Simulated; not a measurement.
## Energy of Al$_{2}$O$_{3}$ along an even scaling of the cell

System: Al$_{2}$O$_{3}$ (10 atoms in the cell).
Method: Kohn-Sham DFT of a periodic cell, r2SCAN with D3(BJ), built-in PAW, no spin polarisation.

The 5 runs differ only in the geometry, by an even scaling of the cell at fixed fractional positions. The structure derives from an entry of the Crystallography Open Database.

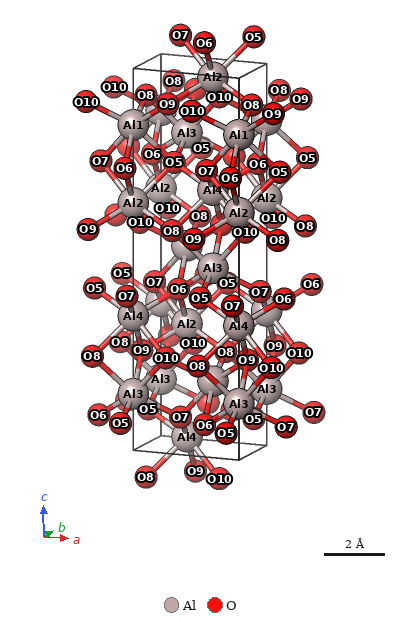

Figure 1. The structure of run 3 (ball-and-stick view of the cell 3 times as large as that of the calculation, set on its symmetry axes, seen slightly off an axis; bonded neighbours outside the cell are drawn too; atoms are numbered from 1 in the order of the input).

**Input of run 3**
```yaml
crystal:
  lattice:
    - [2.38025, 1.3742379782, 4.3318666667]
    - [-2.38025, 1.3742379782, 4.3318666667]
    - [0.0, -2.7484759565, 4.3318666667]
  atoms:
    - { symbol: Al, position: [0.85216, 0.85216, 0.85216] }
    - { symbol: Al, position: [0.64784, 0.64784, 0.64784] }
    - { symbol: Al, position: [0.14784, 0.14784, 0.14784] }
    - { symbol: Al, position: [0.35216, 0.35216, 0.35216] }
    - { symbol: O, position: [0.05668, 0.75, 0.44332] }
    - { symbol: O, position: [0.75, 0.44332, 0.05668] }
    - { symbol: O, position: [0.44332, 0.05668, 0.75] }
    - { symbol: O, position: [0.94332, 0.25, 0.55668] }
    - { symbol: O, position: [0.25, 0.55668, 0.94332] }
    - { symbol: O, position: [0.55668, 0.94332, 0.25] }
hamiltonian:
  xc: r2scan
  pseudopotentials: { kind: paw }
  dispersion: d3bj
kpoints:
  mp_grid: { grid: [7, 7, 7] }
scf:
  occupations: { method: fermi_dirac, width: 0.05 }
output:
  forces: true
  stress: true
  eigenvalues: true
```

Command:
```bash
dft run input.yaml --threads 2 --pin off --max-ram 5120MiB --backend cpu --events-out ev --progress --plain --runs-dir out
```

Lattice vectors (Å) and fractional positions of run 3:
```
   2.380250    1.374238    4.331867
  -2.380250    1.374238    4.331867
   0.000000   -2.748476    4.331867
Al  0.852160  0.852160  0.852160
Al  0.647840  0.647840  0.647840
Al  0.147840  0.147840  0.147840
Al  0.352160  0.352160  0.352160
O   0.056680  0.750000  0.443320
O   0.750000  0.443320  0.056680
O   0.443320  0.056680  0.750000
O   0.943320  0.250000  0.556680
O   0.250000  0.556680  0.943320
O   0.556680  0.943320  0.250000
```

Run 4 differs from it as follows:
```diff
-    - [2.38025, 1.3742379782, 4.3318666667]
-    - [-2.38025, 1.3742379782, 4.3318666667]
-    - [0.0, -2.7484759565, 4.3318666667]
+    - [2.3960137044, 1.3833391572, 4.3605553615]
+    - [-2.3960137044, 1.3833391572, 4.3605553615]
+    - [0.0, -2.7666783145, 4.3605553615]
```

**Results, with one run withheld**

| run | volume per atom (Å³) | free energy per atom, from the lowest run given (meV) | pressure (GPa) | gap on the mesh (eV) |
| --- | --- | --- | --- | --- |
| 1 | 7.992 | 19.31 | 15.34 | 7.93 |
| 2 | 8.162 | 6.53 | 8.85 | 7.65 |
| 3 | 8.502 | 0.00 | −2.33 | 7.11 |
| 4 | 8.672 | ? | ? | ? |
| 5 | 9.012 | 29.28 | −15.42 | 6.37 |

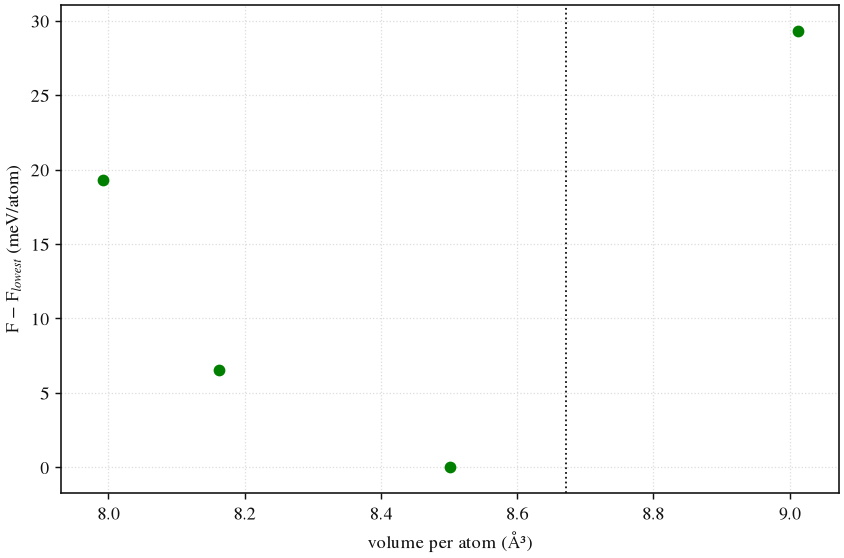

Figure 2. Free energy per atom of the runs given; the dotted line marks run 4.

What should run 4 give?

A quadratic polynomial in V^(−2/3) (the Birch–Murnaghan form), fitted to the 4 runs given, misses them by at most 0.01 meV per atom. With x = V^(−2/3) − 0.24196 Å⁻², it reads F = −0.50731 + 235.9 x + 2.6554e+05 x² (meV per atom). At run 4 it gives 5.07 meV per atom, and the run itself gives 5.06. The slope of the fit gives a pressure −dF/dV of −7.13 GPa there, and the run prints −7.13 GPa. The fit has its minimum at 8.425 Å³ per atom, where V d²F/dV² gives 262 GPa. Cell shape and fractional positions are held, so this is the stiffness under even scaling; the relaxed bulk modulus wasn't computed. The gap on the mesh goes, without turning, from 7.93 eV in run 1 to 6.37 eV in run 5; run 4 has 6.86 eV. These are gaps of this functional on this mesh, which can miss the band edges; they aren't the measured gap.

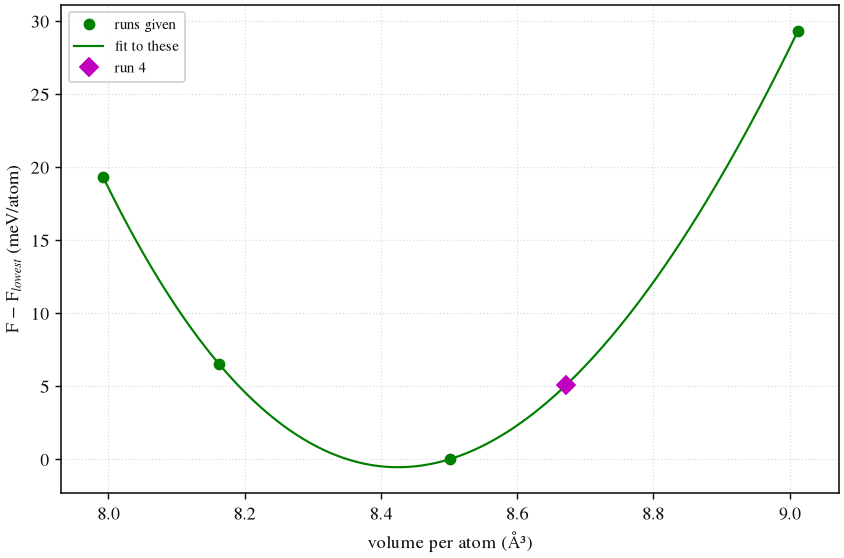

Figure 3. The fit and the withheld run.

**Output, shortened to warnings, some set-up lines, iterations and results (run 4)**
```
Warning: the engine holds no damping parameters fitted to this dispersion correction and functional, so the run takes those fitted to r2scan beside the three-body term, which d3bj leaves out (hamiltonian.dispersion, under Limitations)
Basis set: ecut = 500 eV, 2235 PW (Γ), exchange–correlation on 160×160×160 points (64 copies of the dense FFT grid, shifted against one another)
Symmetry: 12 space group operations
k-points: 44 of 343
Initial density: superposition of atomic densities (neutral atoms: chi_scale 0, normalization atom), corrected by the library's trained network
[...]
SCF iter   1: F=—  HF=-5591.189080 eV  |F-HF|=—  |Δ(HF+E_count)|=         —  Δρ=8.09e-3  dr2=5.45e-2  dr2_τ=5.96e-1  ethr=1.77e-3  ⟨swp⟩=8.0  Hψ=8316  notcnv=0  defer=24
SCF iter   2: F=—  HF=-5591.695996 eV  |F-HF|=—  |Δ(HF+E_count)|=   5.07e-1  Δρ=5.78e-3  dr2=2.25e-2  dr2_τ=1.01e-3  ethr=1.13e-4  ⟨swp⟩=3.0  Hψ=3430  notcnv=0  defer=169
SCF iter   3: F=—  HF=-5591.693000 eV  |F-HF|=—  |Δ(HF+E_count)|=   3.00e-3  Δρ=2.16e-3  dr2=3.18e-3  dr2_τ=1.99e-4  ethr=4.68e-5  ⟨swp⟩=2.3  Hψ=2425  notcnv=0  defer=125
SCF iter   4: F=—  HF=-5591.692485 eV  |F-HF|=—  |Δ(HF+E_count)|=   5.15e-4  Δρ=7.16e-4  dr2=4.55e-4  dr2_τ=4.56e-5  ethr=6.63e-6  ⟨swp⟩=2.0  Hψ=2362  notcnv=0  defer=125
SCF iter   5: F=—  HF=-5591.692419 eV  |F-HF|=—  |Δ(HF+E_count)|=   6.65e-5  Δρ=3.20e-4  dr2=9.14e-5  dr2_τ=1.44e-6  ethr=9.48e-7  ⟨swp⟩=2.0  Hψ=2274  notcnv=0  defer=125
SCF iter   6: F=—  HF=-5591.692403 eV  |F-HF|=—  |Δ(HF+E_count)|=   1.60e-5  Δρ=9.07e-5  dr2=7.22e-6  dr2_τ=1.27e-7  ethr=1.90e-7  ⟨swp⟩=2.1  Hψ=2263  notcnv=0  defer=125
SCF iter   7: F=-5591.692401 eV  HF=-5591.692401 eV  |F-HF|=5.55e-8  |Δ(HF+E_count)|=   1.45e-6  Δρ=1.04e-5  dr2=9.48e-8  dr2_τ=1.80e-9  ethr=2.08e-10  ⟨swp⟩=10.1  Hψ=7847  …
SCF 1 converged in 7 iterations: F = -5591.692401 eV  dr2 = 9.48e-8
SCF converged after 7 iterations
Free energy (F): -5591.692401 eV
Harris-Foulkes:  -5591.692401 eV  (|F-HF|=5.55e-8)
Internal energy: -5591.692401 eV  (E = F + TS)
E sigma→0 (E₀):  -5591.692401 eV
Fermi energy:    10.596768 eV
--- Per-component energies (eV) ---
  E_band       = 25.058714
  E_kinetic    = 1188.531551
  E_local      = -2005.555712  (includes V_loc(G=0)·N_el)
  E_nonlocal   = 317.535040
  E_hartree    = 747.350531
  E_xc         = -600.220744
  E_vxc        = -777.465752  (∫ρ·V_xc dr)
  E_paw        = -2855.856936  (= ΣΔE_a)
  E_vpaw       = -239.926437  (= ΣTr[D̂ρ^β])
  E_aug_tail   = 0.006355  (compensation charges beyond the density's cutoff)
  E_vtau       = 47.245502  (kinetic-family band-sum trace: ∫τ·v_τ [+ j·A + Jᵃ·Aᵃ] dr)
  E_ewald      = -2381.955569
  E_disp       = -1.094840  (pairwise vdW)
  E_core_change = -0.432078  (= ΣΔE_core)
  E_smearing   = -0.000000  (= −TS)
  E_closure    = -0.000000  (closes the sum)
  Σ components = -5591.692401   (vs F -5591.692401, Δ=0.00e0)
--- Forces (eV/Å), atoms counted from 1 ---
  atom   1  Al    -0.00000000     0.00000000    -0.04521778
  atom   2  Al    -0.00000000    -0.00000000     0.04521778
  atom   3  Al     0.00000000    -0.00000000     0.04521778
  atom   4  Al     0.00000000     0.00000000    -0.04521778
  atom   5  O     -0.03199413    -0.05541546    -0.00000000
  atom   6  O     -0.03199413     0.05541546     0.00000000
  atom   7  O      0.06398826     0.00000000     0.00000000
  atom   8  O      0.03199413     0.05541546     0.00000000
  atom   9  O      0.03199413    -0.05541546    -0.00000000
  atom  10  O     -0.06398826     0.00000000     0.00000000
  max |Σ_I F_I| component: 5.78e-18 eV/Å
--- Stress (GPa, compression-positive) ---
       -7.239178       0.000000       0.000000
        0.000000      -7.239178      -0.000000
        0.000000      -0.000000      -6.913965
  P = ⅓ Tr σ = -7.1308 GPa (-71.308 kbar)
```

Notes on the run: the dispersion correction has no parameters fitted for this combination and takes those fitted for r2SCAN with other terms.

Cost: 5 timed runs behind this (r2SCAN+D3(BJ) single point; inputs of 10 atoms) took 4.5 to 5.5 s of wall time each (median 5.3 s), on 2 threads of Intel Xeon Platinum 8581C (Emerald Rapids). The hosts were shared, and the program was a development build.
